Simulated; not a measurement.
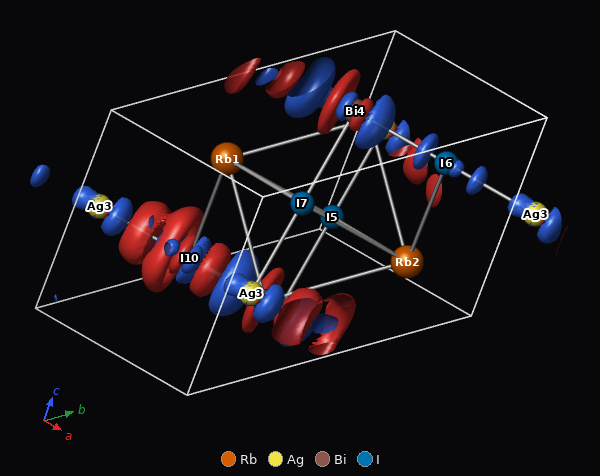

*Rb$_{2}$AgBiI$_{6}$. I10 was moved by 0.05 Å along [1 1 −1] in the axes of the cell drawn (arrow, not to scale). Change of the density less the rigid motion of the neutral atom's own density: blue surfaces at +0.001 and red ones at −0.001 e/Å³, in the cell of the calculation (origin moved) seen at an oblique angle.*

Space group Fm-3m. The cell comes from a database of computed structures, not from a measurement.

Method: DFT r2SCAN, scalar-relativistic, plane waves, PAW.

Core electrons are frozen (PAW), so the fields are smoothed inside the atomic spheres.

**How do the electrons respond beyond following the atom?**

About 0.04 e is rearranged in the cell. Outside the cores the largest gain, 0.006 e/Å³, lies 1.5 Å from a bismuth nucleus and 1.6 Å from an iodine one, and the largest loss lies at the edge of the masked core of I.

**How much does the computed force on the atom change?**

The force on it changes by 0.22 eV/Å along the move, against it: a stiffness of about 4.4 eV/Å² for this sublattice shift.

Time and hardware: of two timed runs behind this (inputs of 10 atoms), the shorter needed 95 s of wall time and the longer 2.3 min, on 2 threads of Arm Neoverse N1. Launch command: `dft run input.yaml --threads 2 --pin off --max-ram 4096MiB --backend cpu --events-out ev --progress --plain --runs-dir out`. The hosts were shared, and the program was a development build.
